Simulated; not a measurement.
Take the following structure.

```cif
data_structure
_symmetry_space_group_name_H-M 'P -6 m 2'
_symmetry_Int_Tables_number 187
_cell_length_a 3.3143
_cell_length_b 3.3143
_cell_length_c 16.6587
_cell_angle_alpha 90.000
_cell_angle_beta 90.000
_cell_angle_gamma 120.000
_cell_volume 158.48
loop_
_atom_site_label
_atom_site_type_symbol
_atom_site_symmetry_multiplicity
_atom_site_Wyckoff_symbol
_atom_site_fract_x
_atom_site_fract_y
_atom_site_fract_z
_atom_site_occupancy
W1 W 1 b 0.00000 0.00000 0.50000 1
Se1 Se 2 h 0.33333 0.66667 0.59971 1
```

### Summarise the structure in words.

The material is WSe₂. The cell comprises 1 formula unit: 1 W, 2 Se. The coordination shell of W holds six Se in a trigonal prismatic arrangement at 2.53 Å. Se is coordinated by three W in a trigonal pyramidal arrangement at 2.53 Å. Some metal-metal contacts may not be counted. The contacts within bonding distance build WSe2 layers parallel to (001).

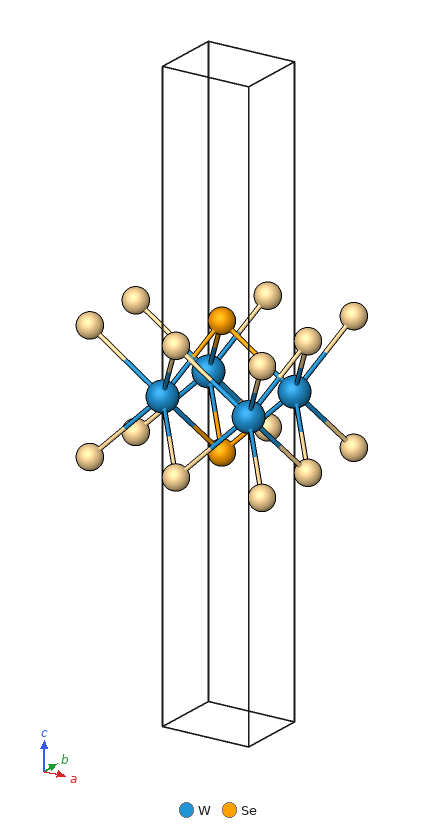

This ball-and-stick model is shown slightly off an axis. The box is the simulation cell; atoms on or close to its faces, edges and corners are drawn wherever they repeat. Periodic images bonded to atoms of the box are shown as well, in fainter colours.

Origin of the cell: a structure listed in the Materials Project. Atoms and cell were optimised with DFT r2SCAN, scalar-relativistic, plane waves, PAW.

A run of the r2SCAN cell relaxation behind this (3 atoms in its input) needed 1.8 min of wall time on one thread of Arm Neoverse V1. Command: `dft run input.yaml --threads 1 --pin off --max-ram 2560MiB --backend cpu --events-out ev --progress --plain --runs-dir out`. The host was shared with other jobs. The program was a development build.
